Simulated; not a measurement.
## GeSi6: geometry relaxation (part 3 of 3)

GeSi6 (slab, 7 atoms in the cell); DFT PBEsol, scalar-relativistic, plane waves, PAW, spin-polarised; cutoff 420 eV, 9×9×1 k-mesh, Gaussian smearing of 0.05 eV, collinear spins. The structure derives from a Materials Project entry. The input holds or restrains some coordinates. It belongs to a series of runs on one base structure; here: Ge put at a bridge Si-Si site.

Geometry of the input (Å; fractional positions):
```
3.8249  0.0000  0.0000
-1.9124  3.3125  0.0000
0.0000  0.0000  26.1211
Si 0.6667  0.3333  0.3254
Si 0.3333  0.6667  0.3559
Si 0.3333  0.6667  0.4465
Si 0.6667  0.3333  0.4756
Si 0.6667  0.3333  0.5673
Si 0.3333  0.6667  0.5929
Ge -0.0000  0.5000  0.6710
```

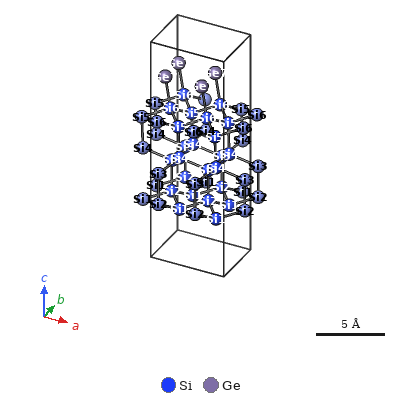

Fig. 1: The geometry at step 6 of the log (ball-and-stick view of the 2 × 2 repeat of the cell, with the vacuum cut short, seen slightly off an axis; neighbours outside the cell are drawn fainter; atoms are numbered from 1 in the order of the input).

```
WARN: The output density's exchange-correlation potential varies sharply where the density is thin. Do not read a vacuum level from v_tot or v_xc, or from such a field of the output density. On a cell that repeats whose density bears no net charge and no dipole along the vacuum's axis use v_es (v_loc + v_h of the components); under efield.dipole_correction with no amplitude use v_es + v_field, which holds any external_charges[].barrier, or the levels of the report's work_function block, which leave it out; under a non-zero efield.amplitude the vacuum is tilted and has no level; on a cell that repeats and bears such a dipole with no correction it is tilted too, and efield.dipole_correction with no amplitude gives each side of its ramp a level where efield: is served; in a cell that repeats whose density bears a net charge (total_charge, or a fill off its count) it is curved and has none; of a slab under crystal.periodic whose density bears no net charge use v_es, which has a level on each side, short of where the two are joined; of another it falls or rises all the way out and has none; of a slab beside external_charges read slab_vacuum_level instead, which it has where they leave it neutral. The grid or the basis barely resolves most such structure, and the values can differ between equally converged runs; as a rule a tighter scf.convergence.dr2_threshold does not remove it. Where the density itself ripples (under the LDA too) a higher basis.ecutwfc lessens it. The files hold the spikes' plane waves up to the density's cutoff. Files: v_tot_of_output_density and the like, and their columns of v_z.tsv (output.write_potential); v_xc_of_output_density and the like, and their columns of v_comp_z.tsv (output.write_potential_components). Measured: with its Gaussian average of σ = 0.25 Å subtracted twice, the exchange-correlation potential is over 0.1 eV at 23 of the grid points where the equally averaged density (valence and model cores) is under 1e-3 e/Å³, and 0.140 eV at the most among them, at an averaged density of 4.8e-9 e/Å³. The input density's (outcome.potential() and, of a run that writes arrays, v_tot and v_xc) is over 0.1 eV, so measured, at 1 points of its own thin density, 0.105 eV at the most. See output.write_potential in the manual, Limitations
SCF converged after 12 iterations
Magnetization: 0.8505 μB (19.4252 up, 18.5748 down)
Absolute magnetization: 0.8815 μB (∫|ρ↑−ρ↓|, with the PAW one-centre terms)
Spin contamination: 0.0453 ħ² per cell (⟨S²⟩ above its minimum at these occupations)
Per-site moments (μB) at R_I (Å): [(0.20350727964645562, 0.9684117023827451), (0.028688362128590515, 0.9684117023827451), (0.042054835071443745, 0.9670695759973357), (0.015901248461030745, 0.9670695759973357), (0.007304781233130687, 0.9700611861526165), (0.008927819724356476, 0.9700611861526165), (0.010768637099681346, 1.0062893920658886)]
Free energy (F): -7979.426132 eV
Harris-Foulkes:  -7979.426132 eV  (|F-HF|=4.30e-10)
Internal energy: -7979.421317 eV  (E = F + TS)
E sigma→0 (E₀):  -7979.423725 eV
Entropy (-TS):   -0.004815 eV (-0.688 meV/atom)
Fermi energy:    -0.111243 eV
Dipole field:    D = -0.022630 V/Å  (p = -0.041390 e·Å, saw-weighted, corrected)
Work function:   Φ+ = 5.2864 eV   Φ− = 4.6953 eV
Levels:          The Fermi level and band energies are counted from a zero that moves with the ramp; work functions are not
--- Per-component energies (eV) ---
  E_band       = -375.482555
  E_kinetic    = 345.839053
  E_local      = -15610.979731  (includes V_loc(G=0)·N_el)
  E_nonlocal   = 571.998340
  E_hartree    = 7487.823706
  E_xc         = -398.824253
  E_vxc        = -339.842712  (∫ρ·V_xc dr)
  E_paw        = -4967.702111  (= ΣΔE_a)
  E_vpaw       = -319.234260  (= ΣTr[D̂ρ^β])
  E_aug_tail   = 0.000309  (compensation charges beyond the density's cutoff)
  E_efield     = 0.000468  (sawtooth field / dipole correction)
  E_vefield    = 1.088884  (∫n·V_field dr)
  E_ewald      = 4591.315601
  E_core_change = 1.107300  (= ΣΔE_core)
  E_smearing   = -0.004815  (= −TS)
  E_closure    = 0.000000  (closes the sum)
  Σ components = -7979.426132   (vs F -7979.426132, Δ=0.00e0)
--- Forces (eV/Å), atoms counted from 1 ---
  atom   1  Si    -0.00018296    -0.00010563     0.48511554
  atom   2  Si    -0.00009809    -0.00005663    -0.65122327
  atom   3  Si    -0.00335735    -0.00193837     0.16690178
  atom   4  Si     0.00200586     0.00115808     0.00009886
  atom   5  Si     0.00325684     0.00188034     0.00058198
  atom   6  Si     0.00124046     0.00071618     0.01083126
  atom   7  Ge    -0.00286633    -0.00165487    -0.01230248
  max |Σ_I F_I| component: 3.67e-6 eV/Å
--- Band table (eV; the first three rows and the last of 50) ---
  k-point 0 ↑: bands = ["-24.3972", "-24.3972", "-24.2914", "-24.2913", "-24.2762", "-11.7256", "-10.9905", "-10.1778", "-8.1583", "-5.8804", "-3.7711", "-1.5284", "-1.0631", "-1.0615", "-0.4713", "-0.4708", "0.0493", "0.0503", "0.0521", "1.5212", "2.2968", "2.5130", "2.5159", "3.0789", "3.1062", "3.1119", "3.6249"]
  k-point 1 ↑: bands = ["-24.3972", "-24.3964", "-24.2917", "-24.2915", "-24.2757", "-11.5814", "-10.8474", "-10.0343", "-8.0526", "-5.8093", "-3.7338", "-2.1478", "-1.5911", "-1.4500", "-1.3448", "-0.8125", "-0.7449", "-0.2126", "0.0377", "1.9017", "2.3402", "2.8209", "2.8435", "2.9562", "3.3316", "3.3468", "3.7591"]
  k-point 2 ↑: bands = ["-24.3973", "-24.3943", "-24.2926", "-24.2917", "-24.2746", "-11.1561", "-10.4262", "-9.6122", "-7.7647", "-5.7484", "-4.0496", "-3.5926", "-2.8684", "-2.5512", "-1.8779", "-1.2670", "-1.0229", "-0.7214", "-0.2852", "1.0581", "1.5064", "2.2501", "2.7873", "3.0356", "3.2881", "4.0051", "4.1008"]
  k-point 24 ↓: bands = ["-24.3957", "-24.3894", "-24.2904", "-24.2885", "-24.2674", "-9.3455", "-8.7216", "-8.0944", "-7.5160", "-6.9200", "-6.3462", "-5.7776", "-3.6542", "-2.9529", "-2.7369", "-2.2551", "-2.0310", "-1.0956", "-0.8990", "0.2042", "1.5936", "1.8544", "2.4119", "2.6423", "3.1516", "3.3673", "3.6821"]
--- Relaxed structure (10 steps of the walk, 10 accepted, 0 SCFs on fresh bases) ---
  F+E_penalty+E_count = -7979.42613238 eV   max|allowed force component| = 1.230e-2 eV/Å
  atoms:
    - { symbol: Si, position: [0.6666666666999999, 0.3333333333499999, 0.3254070336] }
    - { symbol: Si, position: [0.3333333332999999, 0.6666666666499999, 0.3559122529] }
    - { symbol: Si, position: [0.3333333332999999, 0.6666666666499999, 0.4464642099] }
    - { symbol: Si, position: [0.6665559539298304, 0.3332779769649152, 0.4766201507877036] }
    - { symbol: Si, position: [0.6650966570197155, 0.3325483285098578, 0.5677506706917691] }
    - { symbol: Si, position: [0.3317887704660574, 0.6658943852330285, 0.5987084154163936] }
    - { symbol: Ge, position: [0.3349971175344743, 0.6674985587672372, 0.6920989433932273] }
--- Löwdin populations: 7 sites ---
  site symbol       q [e]    m [muB]
     0     Si      3.9324     0.6528
     1     Si      3.9778     0.0076
     2     Si      3.9410     0.0931
     3     Si      3.9634     0.0288
     4     Si      3.9438     0.0150
     5     Si      3.9844     0.0167
     6     Ge     13.9762     0.0252
  spilling = 0.007396 (of n_electrons = 38.000000)
```

## File populations.tsv
```
# site	symbol	l	j	q_up	q_dn
# orbitals = lowdin
# n_electrons = 38.000000
# spilling = 0.007396
0	Si	0_3S	-	0.706781	0.627094
0	Si	1_3P	-	1.585817	1.012712
1	Si	0_3S	-	0.595106	0.596352
1	Si	1_3P	-	1.397604	1.388734
2	Si	0_3S	-	0.611022	0.594781
2	Si	1_3P	-	1.406002	1.329158
3	Si	0_3S	-	0.602656	0.599544
3	Si	1_3P	-	1.393444	1.367770
4	Si	0_3S	-	0.606215	0.604357
4	Si	1_3P	-	1.373169	1.360030
5	Si	0_3S	-	0.604030	0.603143
5	Si	1_3P	-	1.396528	1.380683
6	Ge	0_4S	-	0.915515	0.912808
6	Ge	1_4P	-	1.085634	1.063178
6	Ge	2_3D	-	4.999552	4.999549
```

## Trajectory as extended XYZ (Å, eV, eV/Å), 10 frames, from step=1 to step=10
```
7
Lattice="3.8249 0.0000 0.0000 -1.9124 3.3125 0.0000 0.0000 0.0000 26.1211" Properties=species:S:1:pos:R:3:forces:R:3 step=1 energy=-7979.11425
Si    1.9124    1.1041    8.5000    0.0325   0.0187   0.4962
Si    0.0000    2.2083    9.2968   -0.0117  -0.0067  -0.6772
Si    0.0000    2.2083   11.6622   -0.0101  -0.0058   0.0805
Si    1.9124    1.1041   12.4243    0.0226   0.0131  -0.0436
Si    1.9124    1.1041   14.8176   -0.2861  -0.1652  -0.8598
Si    0.0000    2.2083   15.4882    0.5882   0.3396   0.1104
Ge   -0.9562    1.6562   17.5282   -0.3354  -0.1936   0.8935
7
Lattice="3.8249 0.0000 0.0000 -1.9124 3.3125 0.0000 0.0000 0.0000 26.1211" Properties=species:S:1:pos:R:3:forces:R:3 step=2 energy=-7979.25447
Si    1.9124    1.1041    8.5000    0.0352   0.0203   0.4975
Si    0.0000    2.2083    9.2968   -0.0130  -0.0075  -0.6867
Si    0.0000    2.2083   11.6622   -0.0061  -0.0035   0.1040
Si    1.9129    1.1044   12.4243   -0.0303  -0.0175   0.0968
Si    1.8954    1.0943   14.8223   -0.1139  -0.0657  -0.3963
Si   -0.0048    2.2055   15.6187    0.1836   0.1060   0.0317
Ge   -0.9924    1.6353   17.7169   -0.0554  -0.0320   0.3532
7
Lattice="3.8249 0.0000 0.0000 -1.9124 3.3125 0.0000 0.0000 0.0000 26.1211" Properties=species:S:1:pos:R:3:forces:R:3 step=3 energy=-7979.28247
Si    1.9124    1.1041    8.5000    0.0268   0.0155   0.4684
Si    0.0000    2.2083    9.2968   -0.0081  -0.0047  -0.6370
Si    0.0000    2.2083   11.6622   -0.0498  -0.0288   0.1240
Si    1.9095    1.1024   12.4347   -0.0011  -0.0006   0.0452
Si    1.9032    1.0988   14.8158    0.0255   0.0147   0.2053
Si    0.0149    2.2169   15.6957   -0.1132  -0.0654  -0.1897
Ge   -0.9128    1.6813   17.8850    0.1200   0.0693  -0.0162
7
Lattice="3.8249 0.0000 0.0000 -1.9124 3.3125 0.0000 0.0000 0.0000 26.1211" Properties=species:S:1:pos:R:3:forces:R:3 step=4 energy=-7979.31817
Si    1.9124    1.1041    8.5000    0.0172   0.0100   0.4620
Si    0.0000    2.2083    9.2968   -0.0047  -0.0027  -0.6367
Si    0.0000    2.2083   11.6622   -0.0644  -0.0372   0.1321
Si    1.9085    1.1019   12.4395    0.0016   0.0009   0.0648
Si    1.8812    1.0861   14.8214    0.0722   0.0417   0.1436
Si   -0.0106    2.2022   15.6803   -0.2023  -0.1168  -0.1072
Ge   -0.7634    1.7676   17.9684    0.1803   0.1041  -0.0587
7
Lattice="3.8249 0.0000 0.0000 -1.9124 3.3125 0.0000 0.0000 0.0000 26.1211" Properties=species:S:1:pos:R:3:forces:R:3 step=5 energy=-7979.35987
Si    1.9124    1.1041    8.5000    0.0062   0.0036   0.4724
Si    0.0000    2.2083    9.2968   -0.0007  -0.0004  -0.6451
Si    0.0000    2.2083   11.6622   -0.0640  -0.0370   0.1538
Si    1.9073    1.1012   12.4451   -0.0037  -0.0022   0.0367
Si    1.8527    1.0696   14.8249    0.0601   0.0347   0.1172
Si   -0.0474    2.1809   15.6666   -0.1679  -0.0970  -0.0403
Ge   -0.6042    1.8594   18.0332    0.1700   0.0982  -0.0948
7
Lattice="3.8249 0.0000 0.0000 -1.9124 3.3125 0.0000 0.0000 0.0000 26.1211" Properties=species:S:1:pos:R:3:forces:R:3 step=6 energy=-7979.39551
Si    1.9124    1.1041    8.5000   -0.0002  -0.0001   0.4837
Si    0.0000    2.2083    9.2968    0.0002   0.0001  -0.6533
Si    0.0000    2.2083   11.6622   -0.0731  -0.0422   0.1729
Si    1.9057    1.1003   12.4495    0.0035   0.0020   0.0011
Si    1.8223    1.0521   14.8291   -0.0327  -0.0189   0.0024
Si   -0.0922    2.1551   15.6418   -0.0154  -0.0089   0.0597
Ge   -0.4364    1.9563   18.0578    0.1178   0.0680  -0.0665
7
Lattice="3.8249 0.0000 0.0000 -1.9124 3.3125 0.0000 0.0000 0.0000 26.1211" Properties=species:S:1:pos:R:3:forces:R:3 step=7 energy=-7979.41500
Si    1.9124    1.1041    8.5000   -0.0012  -0.0007   0.4854
Si    0.0000    2.2083    9.2968    0.0005   0.0003  -0.6545
Si    0.0000    2.2083   11.6622   -0.0562  -0.0324   0.1656
Si    1.9073    1.1012   12.4488    0.0109   0.0063   0.0096
Si    1.8489    1.0675   14.8290   -0.0101  -0.0058   0.0096
Si   -0.0646    2.1710   15.6412   -0.0121  -0.0070   0.0033
Ge   -0.2636    2.0561   18.0709    0.0680   0.0393  -0.0189
7
Lattice="3.8249 0.0000 0.0000 -1.9124 3.3125 0.0000 0.0000 0.0000 26.1211" Properties=species:S:1:pos:R:3:forces:R:3 step=8 energy=-7979.42486
Si    1.9124    1.1041    8.5000   -0.0010  -0.0006   0.4853
Si    0.0000    2.2083    9.2968    0.0001   0.0001  -0.6523
Si    0.0000    2.2083   11.6622   -0.0291  -0.0168   0.1649
Si    1.9098    1.1026   12.4494    0.0104   0.0060   0.0010
Si    1.8824    1.0868   14.8295    0.0031   0.0018   0.0024
Si   -0.0303    2.1908   15.6383   -0.0057  -0.0033   0.0031
Ge   -0.0904    2.1561   18.0757    0.0221   0.0127  -0.0045
7
Lattice="3.8249 0.0000 0.0000 -1.9124 3.3125 0.0000 0.0000 0.0000 26.1211" Properties=species:S:1:pos:R:3:forces:R:3 step=9 energy=-7979.42486
Si    1.9124    1.1041    8.5000   -0.0010  -0.0006   0.4853
Si    0.0000    2.2083    9.2968    0.0001   0.0001  -0.6523
Si    0.0000    2.2083   11.6622   -0.0291  -0.0168   0.1649
Si    1.9098    1.1026   12.4494    0.0104   0.0060   0.0009
Si    1.8824    1.0868   14.8295    0.0031   0.0018   0.0024
Si   -0.0303    2.1908   15.6383   -0.0057  -0.0033   0.0032
Ge   -0.0904    2.1561   18.0757    0.0221   0.0127  -0.0045
7
Lattice="3.8249 0.0000 0.0000 -1.9124 3.3125 0.0000 0.0000 0.0000 26.1211" Properties=species:S:1:pos:R:3:forces:R:3 step=10 energy=-7979.42613
Si    1.9124    1.1041    8.5000   -0.0002  -0.0001   0.4851
Si    0.0000    2.2083    9.2968   -0.0001  -0.0001  -0.6512
Si    0.0000    2.2083   11.6622   -0.0034  -0.0019   0.1669
Si    1.9121    1.1040   12.4499    0.0020   0.0012   0.0001
Si    1.9079    1.1016   14.8303    0.0033   0.0019   0.0006
Si   -0.0044    2.2057   15.6389    0.0012   0.0007   0.0108
Ge    0.0048    2.2111   18.0784   -0.0029  -0.0017  -0.0123
```

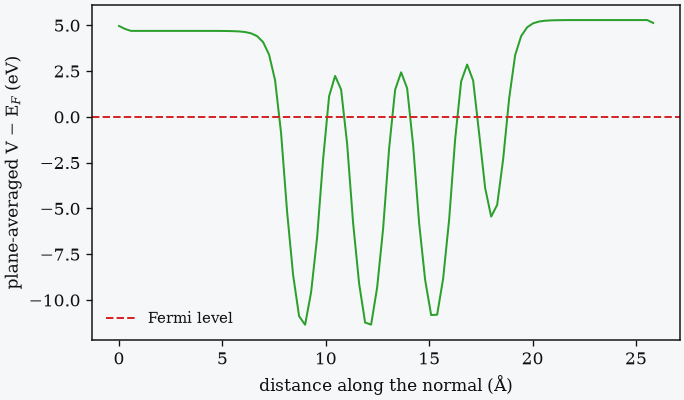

Fig. 2: Plane average of the electrostatic potential energy of an electron across the cell, from the Fermi level. The vacuum level lies 5.29 eV above the Fermi level on the upper side and 4.70 eV on the lower.

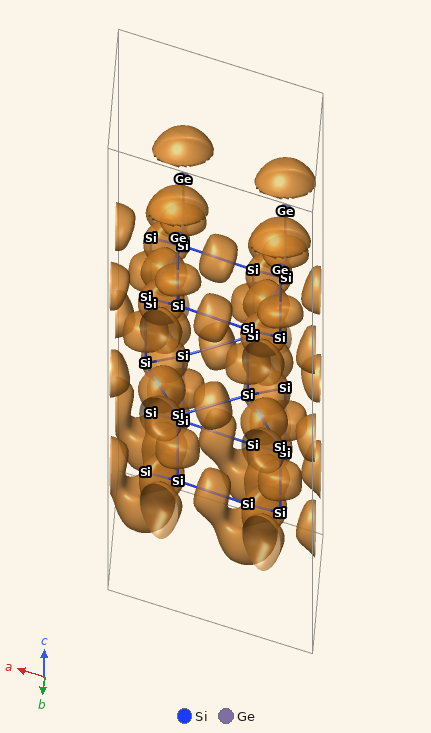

Fig. 3: Isosurface of the ELF at 0.75 (orange), seen at an oblique angle. Only the valence region is drawn (cores and ρ < 0.01 e/Å³ removed). Sticks mark near contacts. Si–Ge (2.44 Å): the ELF is about 0.85 at the midpoint. The plotted fields are those of the smooth pseudo-waves, so they aren't physical inside the PAW spheres.

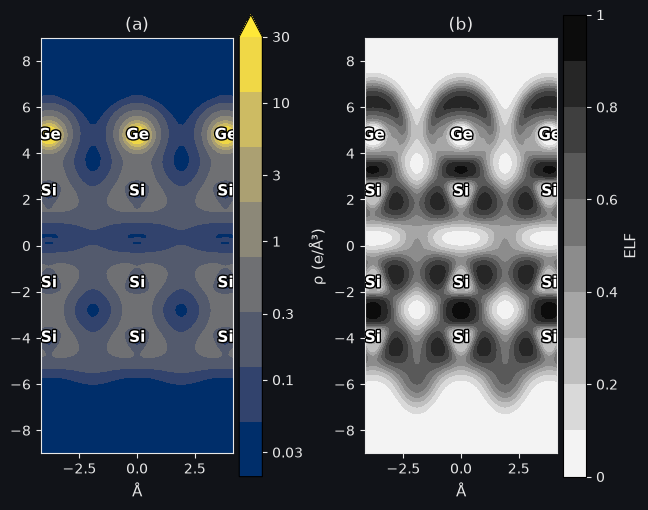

Fig. 4: (a) valence charge density (pseudo); (b) electron localisation function on the (11̄0) plane of the calculation cell, a cut from vacuum to vacuum. Atoms in the plane: Si and Ge. Si–Si (2.37 Å): ρ is about 0.53 e/Å³ halfway, a local maximum along the line; the ELF peaks at about 0.95 between the atoms, as expected for localised, shared-pair bonding. Si–Ge (2.44 Å): the density is about 0.49 e/Å³ at the midpoint; the ELF is about 0.85 at the midpoint. The density dies away to nearly zero in the vacuum.

## Summary

```tsv
quantity	value
outcome	converged under the restraints of the input
electrons treated	38
free energy	−7979.4261 eV
work function, top face	5.29 eV
work function, bottom face	4.70 eV
Fermi energy	−0.111 eV
gap on the k-point mesh	none (metallic)
net moment of the cell	0.85 μB
integrated absolute moment	0.88 μB
final volume	330.95 Å³
work function (upper face)	5.29 eV
largest force (length of the vector) at the end, held atoms and coordinates included	0.651 eV/Å
wall time	5.1 min
peak memory	0.82 GiB
```

Warnings of the run: the exchange-correlation potential is rough where the density is thin.

Hardware: one thread of AMD EPYC 9R45 (Zen 5). The host was shared, and the program was a development build.
